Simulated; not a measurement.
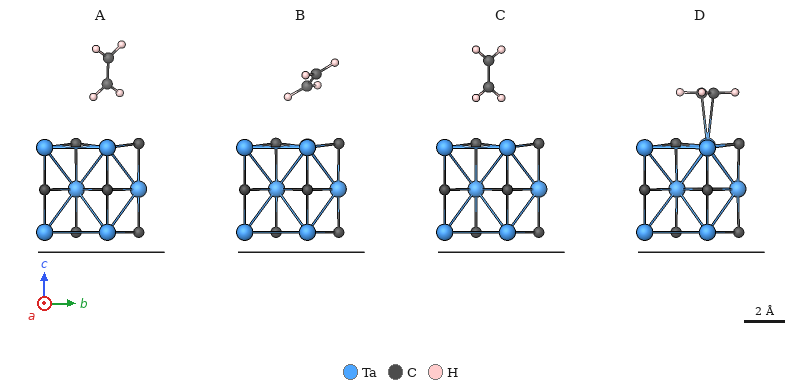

4 geometries from one constrained relaxation of a slab of composition Ta6H2C7 (cut from the Fm-3m phase), in shuffled order. Style: ball-and-stick. Shown: the cell of the calculation, outlined in the plane, without the vacuum (origin shifted), along the a axis.

Case: 1 C2H4 a cell, upright, over a top C site. The slab is the (1 0 0) face of TaC with C2H4 on it. 8 atoms are held fixed.

Method: DFT PBE+D3(BJ), scalar-relativistic, plane waves, PAW. Settings: plane-wave cutoff 420 eV; k-point mesh 3 × 3 × 1; occupations gaussian; smearing width 0.1 eV; no spin polarisation; dipole correction; atoms relaxed in a fixed cell; force threshold 0.04 eV/Å; at most 100 steps.

> Put them in the order of the run, from the start to the converged end.

C, A, B, D. They are steps 0, 11, 21, 31, at +0.672 eV per cell of the calculation, +0.480 eV per cell of the calculation, +0.335 eV per cell of the calculation relative to the last. The atom that moves furthest is an H atom (2.78 Å at 40° to the normal (−c side)). Largest moves by element: H 2.78 Å, C 2.08 Å, Ta 0.07 Å. The cell doesn't change. Some distances before and after: C–Ta 4.549 → 2.738 Å, C–Ta 3.294 → 2.737 Å, Ta–Ta 3.143 → 3.238 Å, Ta–Ta 3.143 → 3.048 Å. New near contacts form: C–Ta (3.29 → 2.74 Å), C–Ta (4.55 → 2.74 Å). Bond angles that change, for instance: Ta–C–Ta 90.0° → 86.7°, Ta–C–Ta 90.0° → 93.2°, H–C–H 119.5° → 116.9°. After 31 geometry steps the energy has fallen by 0.672 eV per cell of the calculation. Largest force component left free by the constraints: 0.76 eV/Å at the start, 0.031 eV/Å at the end. The run took 13 min on 4 threads of Intel(R) Xeon(R) Platinum 8488C (Sapphire Rapids), with other jobs on the host, peak memory 3 GiB.

Limits of the set-up: the periodic images lie only 6.3 Å apart, so the values are limited by the cell's size.
